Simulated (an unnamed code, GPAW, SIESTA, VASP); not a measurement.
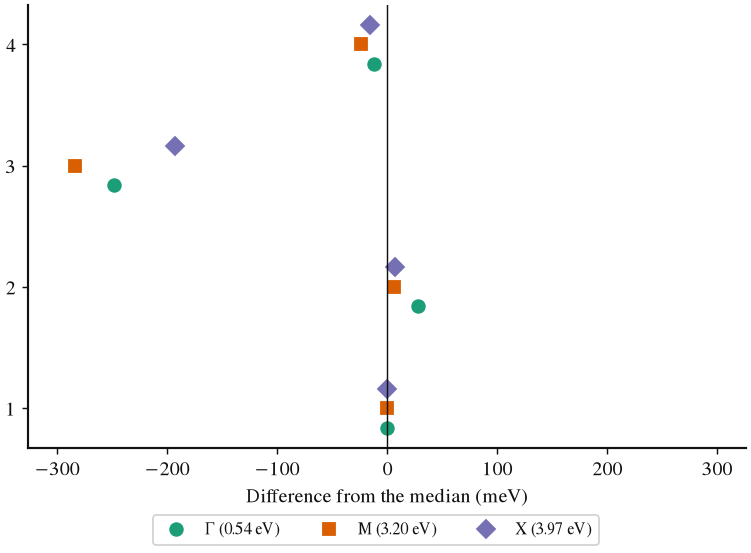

Direct gap at each named k point, for WO$_{3}$, space group P4/nmm (No. 129), 8 atoms in the cell; a = 5.303 Å, c = 3.935 Å (tetragonal axes). Four programs ran PBEsol (no spin polarisation, no spin-orbit coupling) on the same cell and 4×4×5 k mesh. The plot shows each result less the median of the plane-wave runs, which the legend gives.

**The programs are the unnamed code, GPAW, SIESTA and VASP. Which number lies farthest out, and which program is it likely to be?**

Number 3, off by −284 meV at M; it is SIESTA (local basis). The numbers: 1 VASP; 2 the unnamed code; 3 SIESTA; 4 GPAW.

The plane-wave programs (unnamed code, GPAW and VASP) agree within 41 meV at these points. SIESTA departs by up to −284 meV (at M).

| program | kind | valence electrons | Γ (eV) | M (eV) | X (eV) |
| --- | --- | --- | --- | --- | --- |
| VASP | plane waves | 64 | 0.544 | 3.202 | 3.967 |
| unnamed code | plane waves | 64 | 0.572 | 3.208 | 3.974 |
| SIESTA | local basis | 64 | 0.296 | 2.918 | 3.774 |
| GPAW | plane waves | 64 | 0.532 | 3.178 | 3.951 |

Settings. VASP PAW PBE potentials, release 64 (W_sv, O), 520 eV cutoff, Gaussian smearing of 0.02 eV (VASP). Unnamed-code PAW, 420 eV cutoff, Fermi-Dirac smearing of 0.05 eV (unnamed code). PseudoDojo 0.4 standard (PBEsol files), Fermi-Dirac smearing of 0.05 eV (SIESTA 5.4.2). PAW data sets generated in the run's folder for this functional, 800 eV cutoff, Fermi-Dirac smearing of 0.05 eV (GPAW 26.7.0).

The cell was measured hot, at 1200 K. Spin-orbit coupling is left out, which matters for W. LDA, GGA and most meta-GGA functionals understate gaps. The usual form of WO3 is monoclinic. The unnamed code and VASP: the PAW data sets were made with another functional. SIESTA: the basis of atomic orbitals isn't converged, which shifts gaps and empty levels.

Time and hardware:

- unnamed code: 6.4 s of wall time on 4 threads of an Arm Neoverse V2, started by `dft run input.yaml --threads 4 --pin off --max-ram 11264MiB --backend cpu --events-out ev --progress --plain --runs-dir out`.
- GPAW: on 1 thread of an Arm Neoverse V2, started by `gpaw-setup -f PBEsol O W; OMP_NUM_THREADS=1 python run.py`.
- SIESTA: on 1 thread of an Intel Xeon Platinum 8375C (Ice Lake), started by `siesta WO3.fdf > WO3.out 2>&1`.
- VASP: on 1 core of an Intel Xeon 6975P-C (Granite Rapids), started by `mpirun -np 1 vasp_std > vasp.out`.

Time is that of a single run on a shared host, so it is rough. A run may also have computed things that aren't shown. The unnamed code was a development build.
